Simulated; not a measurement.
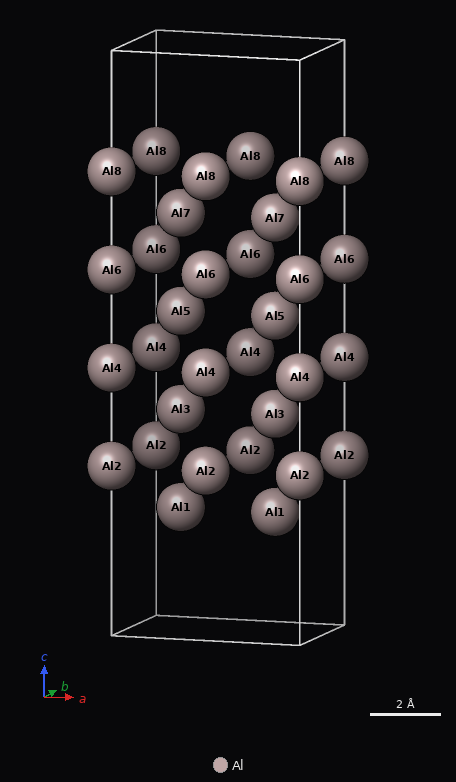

Figure 1. The input geometry (spheres-only view of the 2 × 1 repeat of the cell, with the vacuum cut short, seen slightly off an axis; atoms are numbered from 1 in the order of the input).

## Run report: Al, single-point calculation

- system: Al (slab, 8 atoms in the cell)
- method: DFT PBEsol, scalar-relativistic, plane waves, PAW, no spin polarisation

The structure derives from an entry of the Crystallography Open Database. It belongs to a series of runs on one base structure; here: mixing beta: 0.9. Figures and captions count atoms from 1; the log counts them from 0 in places.

## What the program printed
```
Engine: dft, x86_64-unknown-linux-gnu
Pseudopotentials: kind: paw
Pseudopotential: Al, paw, valence charge 3, recommended cutoff 420 eV (normal), Al.paw
Functional definition: PBEsol
  exchange = pbesol_x
  correlation = pbesol_c
Crystal: 8 atoms, lattice volume = 284.340 Å³
Basis set: ecut = 420 eV, 5583 PW (Γ), exchange–correlation on 40×54×360 points (8 copies of the dense FFT grid, shifted against one another)
Bands: 20, of which v1, the nominal top of the filled ones, is band 12 counted from 1 (11 counted from 0)
Symmetry: 4 space group operations
k-points: 35 of 108
Non-local potential: Al, projectors of the file, l = 0: 2, l = 1: 2, l = 2: 1
PAW form: soft (Blöchl's): semilocal exchange-correlation on the pseudo side does not see the compensation charge
PAW frozen core: Al, regenerated for the run's functional, and the local potential with it (the file was generated under x = pbe(κ = 0.804, μ = 0.2195149727645171), c = pbe(β = 0.06672455060314922))
PAW one-centre angular grid: Al, 110 points (default); XC on 64 Gauss nodes
Initial density: superposition of atomic densities (neutral atoms: chi_scale 0, normalization atom), corrected by the library's trained network
Initial wavefunctions: pseudopotential atomic-orbital guess
Functional: x = pbesol(κ = 0.804, μ = 0.12345679012345678), c = pbesol(β = 0.046)
SCF iter   1: F=—  HF=-4194.756193 eV  |F-HF|=—  |Δ(HF+E_count)|=         —  Δρ=1.36e-3  dr2=1.40e-2  ethr=1.77e-3  p=0.000 e·Å  D=7.72e-15 V/Å  ΔV_dip=-0.00 eV  dr2_dipole=1.36e-7  V_vac-E_F(+/−)=4.14/4.14 eV  ⟨swp⟩=9.7  Hψ=5054  notcnv=0
efield: sawtooth ramp at fractional position 0.9800 (placed from the atoms, in the widest stretch of the axis that holds none; the zero of the levels goes with the place), width 0.0400; the density the first Hamiltonian is built on has a dipole p = 0.000 e·Å; the dipole correction subtracts the counter field D = 7.72e-15 V/Å, which shifts the + side's vacuum level by -0.00 eV against the − side's; the planar-averaged density in the ramp window peaks in size at 3.5e-5 e/Å³
preconditioner: auto → LDOS  [metal: Δε(μ)=0.024 eV  Ē_g=6.440 eV  σ=0.100 eV  W_gap=0.13  n_scr=28 (ndim 8)  ℏωp=10.8 eV  f_vac=0.426  D(μ)=3.32/eV (n_scr^D=10)  β=0.9 kept]
SCF iter   2: F=—  HF=-4194.756099 eV  |F-HF|=—  |Δ(HF+E_count)|=   9.45e-5  Δρ=4.06e-4  dr2=2.10e-3  ethr=5.82e-5  p=0.000 e·Å  D=1.99e-6 V/Å  ΔV_dip=-0.00 eV  dr2_dipole=2.77e-7  V_vac-E_F(+/−)=4.13/4.13 eV  ⟨swp⟩=2.5  Hψ=1362  notcnv=0  defer=26
SCF iter   3: F=—  HF=-4194.755994 eV  |F-HF|=—  |Δ(HF+E_count)|=   1.05e-4  Δρ=1.30e-4  dr2=9.40e-5  ethr=8.74e-6  p=0.000 e·Å  D=1.02e-5 V/Å  ΔV_dip=-0.00 eV  dr2_dipole=2.65e-9  V_vac-E_F(+/−)=4.16/4.17 eV  ⟨swp⟩=2.2  Hψ=888  notcnv=0  defer=26
SCF iter   4: F=—  HF=-4194.756075 eV  |F-HF|=—  |Δ(HF+E_count)|=   8.08e-5  Δρ=2.78e-5  dr2=3.31e-6  ethr=3.92e-7  p=-0.000 e·Å  D=-3.85e-6 V/Å  ΔV_dip=0.00 eV  dr2_dipole=1.46e-8  V_vac-E_F(+/−)=4.16/4.16 eV  ⟨swp⟩=2.3  Hψ=1024  notcnv=0  defer=26
SCF iter   5: F=—  HF=-4194.756077 eV  |F-HF|=—  |Δ(HF+E_count)|=   1.75e-6  Δρ=4.64e-6  dr2=1.06e-7  ethr=1.38e-8  p=0.000 e·Å  D=5.52e-6 V/Å  ΔV_dip=-0.00 eV  dr2_dipole=7.83e-9  V_vac-E_F(+/−)=4.17/4.17 eV  ⟨swp⟩=2.4  Hψ=1024  notcnv=0  defer=26
SCF iter   6: F=-4194.756077 eV  HF=-4194.756077 eV  |F-HF|=1.12e-9  |Δ(HF+E_count)|=   1.11e-7  Δρ=9.93e-7  dr2=7.80e-9  ethr=4.17e-10  p=-0.000 e·Å  D=-2.89e-6 V/Å  ΔV_dip=0.00 eV  dr2_dipole=2.21e-9  V_vac-E_F(+/−)=4.17/4.17 eV  ⟨swp⟩=13.2  Hψ=4193  notcnv=0
SCF 1 converged in 6 iterations: F = -4194.756077 eV  dr2 = 7.80e-9
  greatest PAW one-centre occupation: 0.482 electrons in one spin orbital (limit 2), on the Al atom at site 0 (counted from 0), in its partial waves of l = 0
SCF converged after 6 iterations
Free energy (F): -4194.756077 eV
Harris-Foulkes:  -4194.756077 eV  (|F-HF|=1.12e-9)
Internal energy: -4194.738990 eV  (E = F + TS)
E sigma→0 (E₀):  -4194.747533 eV
Entropy (-TS):   -0.017086 eV (-2.136 meV/atom)
Fermi energy:    1.452310 eV
Dipole field:    D = 0.000050 V/Å  (p = 0.000079 e·Å, saw-weighted, corrected)
Work function:   Φ+ = 4.1665 eV   Φ− = 4.1678 eV
Levels:          The Fermi level and band energies are counted from a zero that moves with the ramp; work functions are not
--- Per-component energies (eV) ---
  E_band       = -65.403089
  E_kinetic    = 177.259552
  E_local      = -5484.196131  (includes V_loc(G=0)·N_el)
  E_nonlocal   = 84.082776
  E_hartree    = 2707.387670
  E_xc         = -311.580987
  E_vxc        = -228.444079  (∫ρ·V_xc dr)
  E_paw        = -3637.596577  (= ΣΔE_a)
  E_vpaw       = -28.881105  (= ΣTr[D̂ρ^β])
  E_aug_tail   = -0.000020  (compensation charges beyond the density's cutoff)
  E_efield     = 0.000000  (sawtooth field / dipole correction)
  E_vefield    = 0.000000  (∫n·V_field dr)
  E_ewald      = 2269.751614
  E_core_change = 0.153112  (= ΣΔE_core)
  E_smearing   = -0.017086  (= −TS)
  E_closure    = -0.000000  (closes the sum)
  Σ components = -4194.756077   (vs F -4194.756077, Δ=0.00e0)
--- Forces (eV/Å), atoms counted from 1 ---
  atom   1  Al     0.00000000     0.00000000     0.23646338
  atom   2  Al     0.00000000     0.00000000    -0.25261277
  atom   3  Al     0.00000000     0.00000000    -0.07165243
  atom   4  Al     0.00000000     0.00000000    -0.09776756
  atom   5  Al     0.00000000     0.00000000     0.09775293
  atom   6  Al     0.00000000     0.00000000     0.07167310
  atom   7  Al     0.00000000     0.00000000     0.25262051
  atom   8  Al     0.00000000     0.00000000    -0.23648863
  max |Σ_I F_I| component: 1.15e-5 eV/Å
--- Stress (GPa, compression-positive) ---
       -1.469509       0.000000       0.000000
        0.000000      -1.040627       0.000000
        0.000000       0.000000      -0.064146
  P = ⅓ Tr σ = -0.8581 GPa (-8.581 kbar)
--- Band table (eV; the first three rows and the last of 35) ---
  k-point 0: bands = ["-9.4966", "-8.7151", "-7.4834", "-5.8610", "-3.9674", "-1.9436", "-1.2235", "-0.5014", "0.0625", "0.1626", "0.6516", "0.9704", "1.8677", "2.2098", "2.5208", "3.9074", "4.1019", "4.2639", "5.3773", "5.6214"]
  k-point 1: bands = ["-9.3837", "-8.6029", "-7.3728", "-5.7537", "-3.8693", "-2.5050", "-1.8358", "-1.7224", "-0.5333", "0.0794", "1.1816", "1.6065", "2.1586", "2.3894", "3.0907", "3.6713", "4.3322", "5.0940", "5.2150", "5.6149"]
  k-point 2: bands = ["-9.0454", "-8.2672", "-7.0422", "-5.4364", "-4.0720", "-3.6657", "-3.1798", "-2.1421", "-1.4938", "-0.6083", "0.6342", "1.4147", "2.6941", "3.6729", "3.7886", "4.4844", "4.7381", "5.6938", "5.7326", "6.0734"]
  k-point 34: bands = ["-3.2684", "-3.2684", "-2.5394", "-2.5394", "-2.2536", "-2.2536", "-1.5842", "-1.5841", "-1.3187", "-1.3187", "-0.4486", "-0.4486", "0.2075", "0.2075", "1.4283", "1.4283", "2.2595", "2.2595", "2.9884", "2.9884"]
```

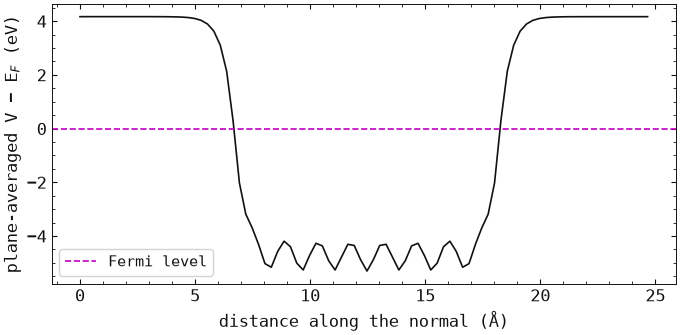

Figure 2. Plane average of the electrostatic potential energy of an electron across the cell, from the Fermi level. The vacuum level lies 4.17 eV above the Fermi level.

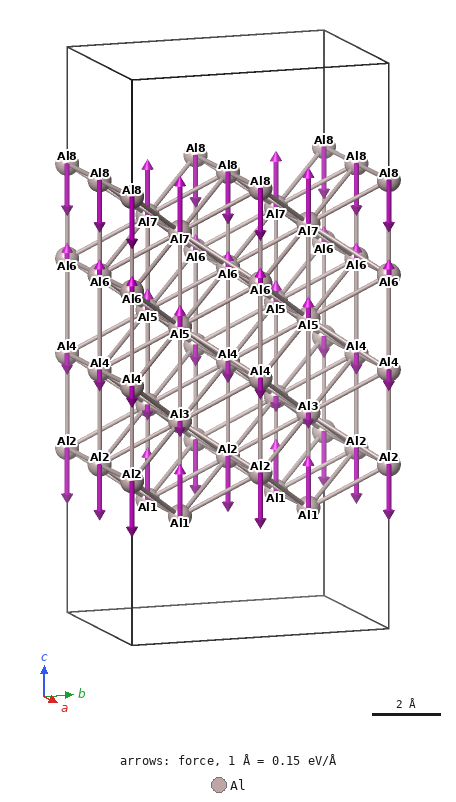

Figure 3. Forces on the atoms as pink arrows (ball-and-stick view of the 2 × 2 repeat of the cell, with the vacuum cut short, seen slightly off an axis; atoms are numbered from 1 in the order of the input). The largest act on Al2, Al7 (0.25 eV/Å); Al1, Al8 (0.24 eV/Å); Al4, Al5 (0.10 eV/Å). The geometry is not a stationary point of this energy.

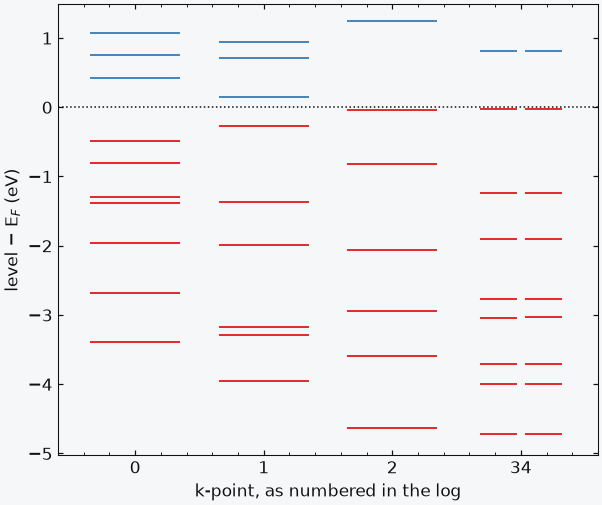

Figure 4. Kohn–Sham levels near the Fermi level (dotted) at the few k-points that the log prints; levels within 0.02 eV of each other stand side by side. The system is metallic on the full mesh.

The run was set up as follows.

## The input
```yaml
crystal:
  lattice:
    - [2.8394270062, 0.0, 0.0]
    - [0.0, 4.0155561815, 0.0]
    - [0.0, 0.0, 24.9379945217]
  atoms:
    - { symbol: Al, position: [0.5, 0.5, 0.3007459158] }
    - { symbol: Al, position: [0.0, 0.0, 0.3576756541] }
    - { symbol: Al, position: [0.5, 0.5, 0.4146053925] }
    - { symbol: Al, position: [0.0, 0.0, 0.4715351308] }
    - { symbol: Al, position: [0.5, 0.5, 0.5284648692] }
    - { symbol: Al, position: [0.0, 0.0, 0.5853946075] }
    - { symbol: Al, position: [0.5, 0.5, 0.6423243459] }
    - { symbol: Al, position: [0.0, 0.0, 0.6992540842] }
basis:
  ecutwfc: 420
kpoints:
  mp_grid: { grid: [12, 9, 1] }
hamiltonian:
  xc: pbesol
scf:
  occupations: { method: gaussian, width: 0.1 }
  mixing: { beta: 0.9 }
  max_iter: 58
output:
  forces: true
  stress: true
  eigenvalues: true
efield:
  axis: 3
  dipole_correction: true
  ramp_width: 0.04
```

Command:
```bash
dft run input.yaml --threads 1 --pin off --max-ram 2560MiB --backend cpu --events-out ev --progress --plain --runs-dir out
```

## Key numbers

| quantity | value |
| --- | --- |
| outcome | converged |
| electrons treated | 24 |
| free energy | −4194.7561 eV |
| work function, top face | 4.17 eV |
| work function, bottom face | 4.17 eV |
| Fermi energy | 1.452 eV |
| gap on the k-point mesh | none (metallic) |
| work function (upper face) | 4.17 eV |
| largest force (length of the vector) | 0.253 eV/Å |
| hardware | 1 thread of Intel Xeon (Granite Rapids), 32 GiB of memory available, shared host |
| wall time | 7.5 s |
| peak memory | 0.54 GiB |
